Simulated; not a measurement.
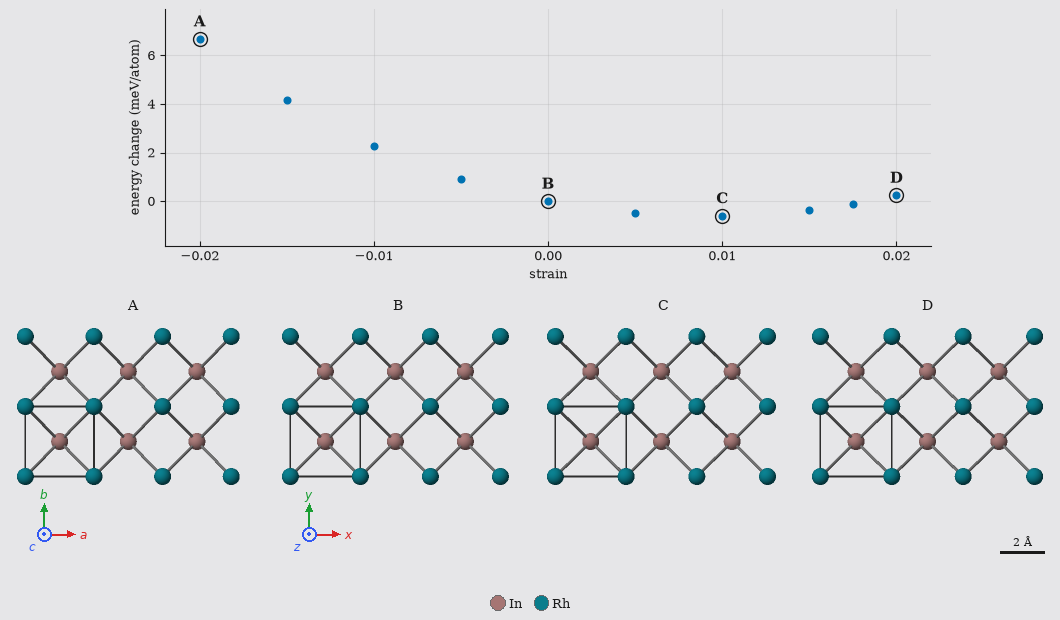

Energy scan for solid InRh (Pm-3m), in which the cell is strained along x alone, with the atoms kept at their fractional coordinates. x, y and z are the Cartesian axes of the input. The lettered frames are marked on the plot. Style: ball-and-stick. Shown: the cell of the calculation, repeated 3 × 2 × 2 with one cell outlined, along the c axis.

Level of theory: DFT r2SCAN, scalar-relativistic, plane waves, PAW. Set-up: plane-wave cutoff 500 eV; k-point mesh 16 × 16 × 16; occupations gaussian; smearing width 0.15 eV; no spin polarisation. Energies (free energies at the smearing named) are counted from the cell as listed in its source, which wasn't relaxed.

**Read off the main features of the energy profile.**

Of the computed points the lowest is at the strain 0.01, −0.60 meV/atom. The end points stand at 6.68 meV/atom (−0.02) and 0.24 meV/atom (0.02). The unrelaxed reference is under a pressure of 1.3 GPa, which tilts the curve. The distortion takes the space group from Pm-3m to P4/mmm. At the strain −0.02 the cell of the drawing goes a 3.196 → 3.132 Å.

The computed points:

| strain | energy change (meV/atom) |
| --- | --- |
| −0.0200 | 6.68 |
| −0.0150 | 4.17 |
| −0.0100 | 2.26 |
| −0.0050 | 0.90 |
| 0.0000 | 0.00 |
| 0.0050 | −0.49 |
| 0.0100 | −0.60 |
| 0.0150 | −0.36 |
| 0.0175 | −0.10 |
| 0.0200 | 0.24 |

Timing: 10 of the runs behind this (r2SCAN single point; inputs of 2 atoms) needed 12 to 35 s of wall time each (median 28 s), on one thread of Arm Neoverse V1. Launch command: `dft run input.yaml --threads 1 --pin off --max-ram 2560MiB --backend cpu --events-out ev --progress --plain --runs-dir out`. The hosts were shared with other jobs. The program was a development build.
